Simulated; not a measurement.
# Mending a single-point calculation on Ir

System: Ir (I4/mmm, 1 atom in the cell).
Method of run A: DFT, r2SCAN, plane waves, PAW.

The structure derives from an entry of the Crystallography Open Database. Text and figures count atoms from 1; the logs count them from 0 in places.

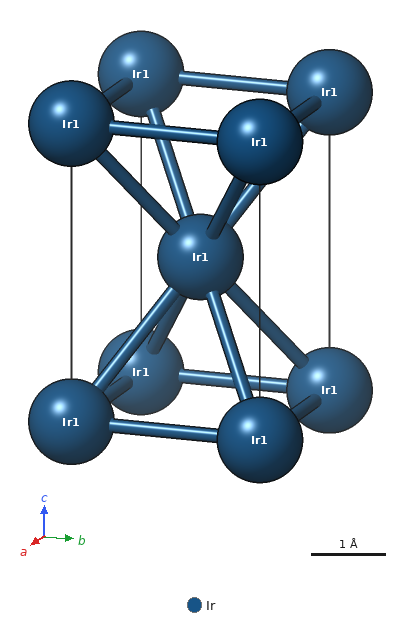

Fig. 1: The structure as given in the input (ball-and-stick view of the cell 2 times as large as that of the calculation, set on its symmetry axes, seen slightly off an axis; atoms are numbered from 1 in the order of the input).

## Input, run A
```yaml
crystal:
  lattice:
    - [0.0, 1.9197, 2.08767375]
    - [1.9197, 0.0, 2.08767375]
    - [1.9197, 1.9197, 0.0]
  atoms:
    - { symbol: Ir, position: [0.0, 0.0, 0.0] }
basis:
  ecutwfc: 500
kpoints:
  mp_grid: { grid: [22, 22, 22] }
hamiltonian:
  xc: r2scan
scf:
  occupations: { method: gaussian, width: 0.15 }
  mixing_beta: 400
  max_iter: 80
output:
  forces: true
  eigenvalues: true
  stress: true
```

Command:
```bash
dft run input.yaml --threads 1 --pin off --max-ram 2560MiB --backend cpu --events-out ev --progress --plain --runs-dir out
```

Hardware: 1 thread of AMD EPYC (Zen 3), 32 GiB of memory available, shared host.

## Output (run A)
```
Error: YAML parse error: error: line 16 column 3: unknown field `mixing_beta`, expected one of max_iter, algorithm, n_extra_bands, self_checks, convergence, lower_state_search, omitted_lower_state_checks, lower_solution_reach, mixing, occupations, eigensolver, initial_density, exx
  --> <input>:16:3
   |
14 | scf:
15 |   occupations: { method: gaussian, width: 0.15 }
16 |   mixing_beta: 400
   |   ^ unknown field `mixing_beta`, expected one of max_iter, algorithm, n_extra_bands, self_checks, convergence, lower_state_search, omitted_lower_state_checks, lower_solution_reach, mixing, occupations, eigensolver, initial_density, exx
17 |   max_iter: 80
18 | output:
   |
```

Q: What should be changed in this input?

A: A setting was made wrong on purpose: a keyword of another program (`scf.mixing_beta`). The program refused the input: “YAML parse error: error: line 16 column 3: unknown field `mixing_beta`, expected one of max_iter, algorithm, n_extra_bands, self_checks, convergence, lower_state_search, omitted_lower_state_checks, lower_solution_reach, mixing, occupations, eigensolver, initial_density, exx --> <input>:16:3 | 14 | scf: 15 | …”

A run of the same system that converges differs from this input as follows (lines with − go, lines with + come):
```diff
-  mixing_beta: 400
-  max_iter: 80
```

## Output, shortened to warnings, some set-up lines, iterations and results (run B)
```
Basis set: ecut = 500 eV, 371 PW (Γ), exchange–correlation on 96×96×80 points (64 copies of the dense FFT grid, shifted against one another)
Symmetry: 16 space group operations
k-points: 834 of 10648
Initial density: superposition of atomic densities (neutral atoms: chi_scale 0, normalization atom), corrected by the library's trained network
[...]
SCF iter   1: F=—  HF=-11948.536258 eV  |F-HF|=—  |Δ(HF+E_count)|=         —  Δρ=1.10e-2  dr2=6.85e-3  dr2_τ=2.74e-2  ethr=1.77e-3  ⟨swp⟩=5.0  Hψ=61393  notcnv=0
SCF iter   2: F=—  HF=-11948.558018 eV  |F-HF|=—  |Δ(HF+E_count)|=   2.18e-2  Δρ=6.75e-3  dr2=2.52e-3  dr2_τ=3.39e-4  ethr=4.03e-5  ⟨swp⟩=2.3  Hψ=21457  notcnv=0
SCF iter   3: F=—  HF=-11948.558786 eV  |F-HF|=—  |Δ(HF+E_count)|=   7.67e-4  Δρ=7.50e-4  dr2=6.15e-5  dr2_τ=1.70e-5  ethr=1.48e-5  ⟨swp⟩=2.0  Hψ=14430  notcnv=0
SCF iter   4: F=—  HF=-11948.558793 eV  |F-HF|=—  |Δ(HF+E_count)|=   7.18e-6  Δρ=1.55e-4  dr2=2.34e-6  dr2_τ=1.14e-6  ethr=3.62e-7  ⟨swp⟩=2.1  Hψ=15128  notcnv=0
SCF iter   5: F=—  HF=-11948.558794 eV  |F-HF|=—  |Δ(HF+E_count)|=   1.23e-6  Δρ=6.02e-5  dr2=3.19e-7  dr2_τ=7.01e-8  ethr=1.38e-8  ⟨swp⟩=2.4  Hψ=16233  notcnv=0
SCF iter   6: F=-11948.558794 eV  HF=-11948.558794 eV  |F-HF|=2.59e-8  |Δ(HF+E_count)|=   2.92e-7  Δρ=2.03e-5  dr2=4.01e-8  dr2_τ=2.64e-9  ethr=5.88e-10  ⟨swp⟩=5.6  Hψ=45939  …
SCF 1 converged in 6 iterations: F = -11948.558794 eV  dr2 = 4.01e-8
SCF converged after 6 iterations
Free energy (F): -11948.558794 eV
Harris-Foulkes:  -11948.558794 eV  (|F-HF|=2.59e-8)
Internal energy: -11948.546471 eV  (E = F + TS)
E sigma→0 (E₀):  -11948.552633 eV
Entropy (-TS):   -0.012323 eV (-12.323 meV/atom)
Fermi energy:    22.931173 eV
--- Per-component energies (eV) ---
  E_band       = -138.485875
  E_kinetic    = 620.373296
  E_local      = -1163.775154  (includes V_loc(G=0)·N_el)
  E_nonlocal   = 73.878131
  E_hartree    = 440.706055
  E_xc         = -254.132097
  E_vxc        = -331.639012  (∫ρ·V_xc dr)
  E_paw        = -9249.452471  (= ΣΔE_a)
  E_vpaw       = -239.378658  (= ΣTr[D̂ρ^β])
  E_aug_tail   = -0.000015  (compensation charges beyond the density's cutoff)
  E_vtau       = 20.637397  (kinetic-family band-sum trace: ∫τ·v_τ [+ j·A + Jᵃ·Aᵃ] dr)
  E_ewald      = -2415.827323
  E_core_change = -0.316894  (= ΣΔE_core)
  E_smearing   = -0.012323  (= −TS)
  E_closure    = 0.000000  (closes the sum)
  Σ components = -11948.558794   (vs F -11948.558794, Δ=0.00e0)
--- Forces (eV/Å), atoms counted from 1 ---
  atom   1  Ir    -0.00000000    -0.00000000    -0.00000000
  max |Σ_I F_I| component: 7.40e-32 eV/Å
--- Stress (GPa, compression-positive) ---
      -14.553931       0.000000       0.000000
        0.000000     -14.553931       0.000000
        0.000000       0.000000     -40.048517
  P = ⅓ Tr σ = -23.0521 GPa (-230.521 kbar)
```

## The two runs side by side

| quantity | run A | run B |
| --- | --- | --- |
| outcome | refused | converged |
| free energy per atom (eV) | – | −11948.5588 |
| gap on the mesh (eV) | – | 0.00 |
| pressure (GPa) | – | −23.05 |
| volume per atom (Å³) | – | 15.39 |
| largest force (eV/Å) | – | 0.000 |
| SCF iterations | – | 6 |
| irreducible k-points | – | 834 |
| plane waves at Γ | – | 371 |

Notes on run B: Spin–orbit coupling is left out, which matters for Ir.
